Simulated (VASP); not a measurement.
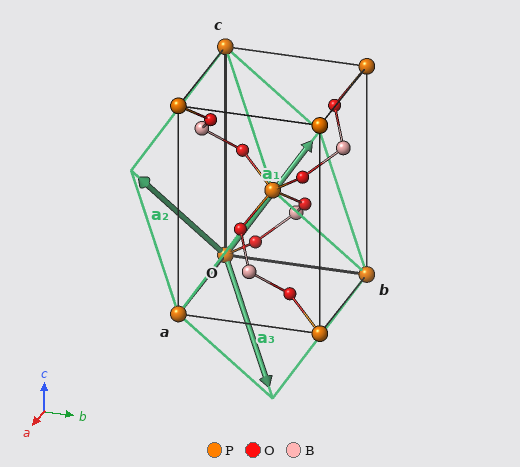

The conventional cell (thin) and a primitive cell (coloured, vectors a₁, a₂, a₃). Crystal: BPO4, the geometry relaxed with VASP, VASP Kohn-Sham DFT of a periodic cell, LDA, VASP PAW LDA potentials, recommended. The drawing is computed from the coordinates (standard cell, symmetry found to 0.002 Å).

a = 4.306 Å, b = 4.306 Å, c = 6.620 Å, α = 90.00°, β = 90.00°, γ = 90.00°.

Q: What is the centring, and how are the primitive vectors built?

A: I, body-centred tetragonal, with lattice points at (0, 0, 0), (1/2, 1/2, 1/2). a₁ = −1/2 a + 1/2 b + 1/2 c; a₂ = 1/2 a − 1/2 b + 1/2 c; a₃ = 1/2 a + 1/2 b − 1/2 c.

Q: Give the primitive cell's size and content.

A: Edges 4.497, 4.497, 4.497 Å; angles 122.79°, 122.79°, 85.22°; volume 61.37 Å³, 1/2 of the conventional cell; 6 of its 12 atoms.

Time and hardware: the LDA cell relaxation behind this (6 atoms in its input) took 9.9 min on one MPI rank of Intel Xeon 6975P-C (Granite Rapids). The command was `mpirun -np 1 vasp_std > vasp.out`. The host was shared, so the time is rough.
